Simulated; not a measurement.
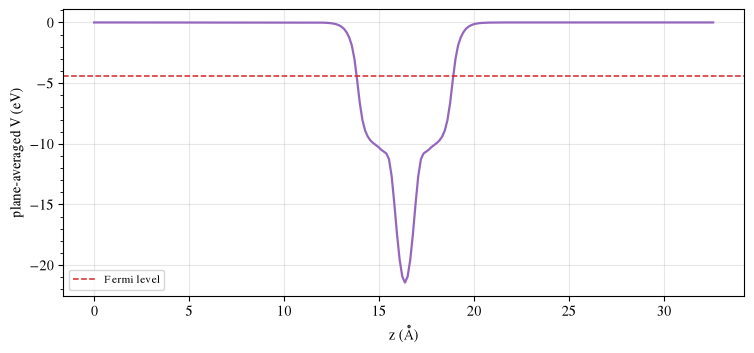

WSe2 (slab). Plane average of the electrostatic potential energy of an electron across the slab.

Theory: DFT r2SCAN, scalar-relativistic, plane waves, PAW.

```yaml
crystal:
  lattice:
    - [3.28552, 0.00000, 0.00000]
    - [-1.64276, 2.84534, 0.00000]
    - [0.00000, 0.00000, 32.73749]
  atoms:
    - { symbol: Se, position: [0.33333, 0.66667, 0.44854] }
    - { symbol: W, position: [0.66667, 0.33333, 0.50000] }
    - { symbol: Se, position: [0.33333, 0.66667, 0.55146] }
```

How far above the Fermi level of the calculation is the vacuum level?

Answer. 4.4 eV. The slab has a gap, so where the Fermi level lies in it, or at its edge, is a convention, and this isn't a work function in the metallic sense.

How thick is the slab, and how wide the vacuum?

Answer. The outermost nuclei are 3.4 Å apart, in 3 atomic planes; the rest of the cell's height, 29.4 Å, is vacuum.

Run time: the r2SCAN single point behind this (3 atoms in its input) took 15 s of wall time on 2 threads of Intel Xeon 6975P-C (Granite Rapids), with a peak memory of 1.1 GiB. The host was shared, so the time is rough. The program was a development build.
